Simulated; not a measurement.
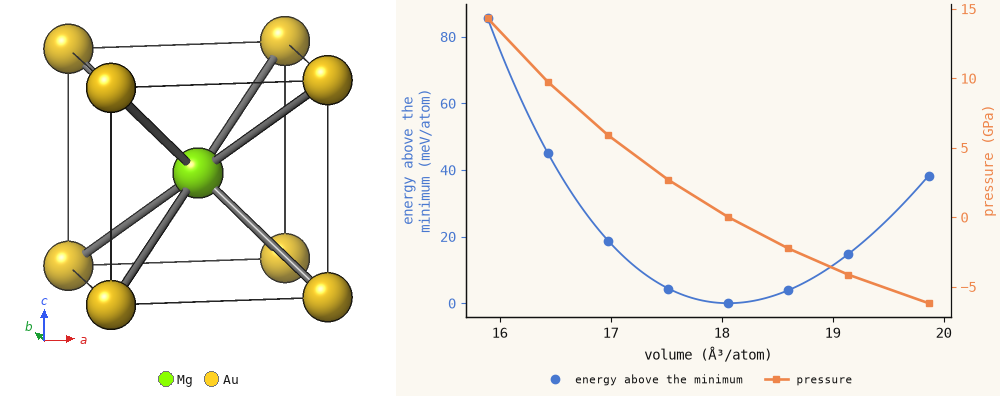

The figure shows the energy above the minimum and pressure against volume for MgAu, space group Pm-3m (No. 221). The conventional cell is drawn beside the plot.

Cell as given: a = 3.306 Å, b = 3.306 Å, c = 3.306 Å, α = 90.00°, β = 90.00°, γ = 90.00°; 2 atoms.

Computed with an electronic-structure code: third-order Birch-Murnaghan fit to density functional energies at scaled volumes of the given relaxed cell, shape and atoms relaxed at each volume (as far as symmetry leaves them free); energies count from the fitted minimum; plane waves with PAW datasets, Γ-centred k mesh. Level: PBE, no spin polarisation.

wave cutoff 420 eV; k mesh 14×14×14; occupations Gaussian; smearing width 0.1 eV.

Give the fitted equation-of-state parameters.

Answer. A third-order Birch–Murnaghan fit gives V0 = 18.06 Å³/atom, B0 = 82 GPa and B′ = 4.8.

Read off the course of the pressure.

Answer. It falls from 14.31 GPa at volume 15.892 Å³/atom to −6.19 GPa at 19.865 Å³/atom, and changes sign near 18.06 Å³/atom.

Is there a gap?

Answer. No, the levels on the k mesh show a metal at every point.

Wall-clock times with 2 atoms in the input, where recorded: PBE single point (7 runs), 1.6 to 2.1 s each on one thread (processor not recorded); PBE cell relaxation, 5.7 s on 4 threads of Arm Neoverse V1. Each time covers all that its run computed. Some hosts were shared, so the times are rough. The program was a development build.
